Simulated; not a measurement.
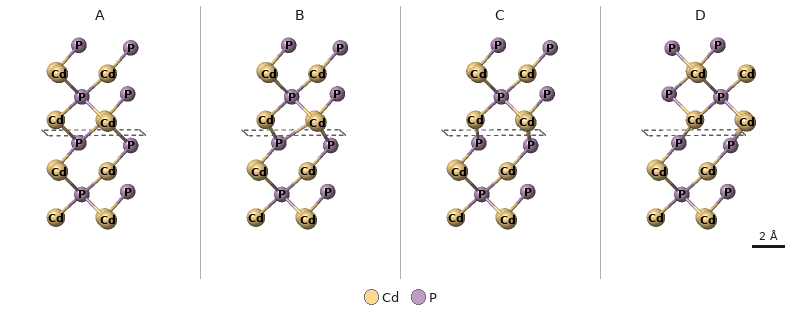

A scan of solid Cd₃P₂ (Pn-3m) along one coordinate. A ball-and-stick model of the layers on both sides of the dashed plane, seen from the side, nearly along that plane.

Computed with an electronic-structure code, DFT PBE, scalar-relativistic, plane waves, PAW. Set-up: plane-wave cutoff 420 eV; k-point mesh 6 × 6 × 3; occupations gaussian; smearing width 0.15 eV; no spin polarisation. Energies (free energies at the smearing named) are counted from the relaxed crystal.

### What is being scanned?

The crystal above a cut along the (1 0 0) plane of the conventional cell (between a plane of P below and one of Cd above, 1.56 Å apart) is slid rigidly by fractions of an in-plane lattice vector 6.25 Å long (a generalised stacking fault). In the frames the slip is 0.00 (A), 0.10 (B), 0.20 (C), 0.40 (D). One cut stands in each cell, which starts 12.5 Å high; nothing is relaxed, and the dashed outline marks the cut. Their energies are 0 mJ/m², 273 mJ/m², 839 mJ/m², 668 mJ/m².

Timing: 4 of the runs behind this (PBE single point; inputs of 20 atoms) needed 48 s to 4.8 min of wall time each, on 2 threads of Arm Neoverse V2. The hosts were shared, and the program was a development build.
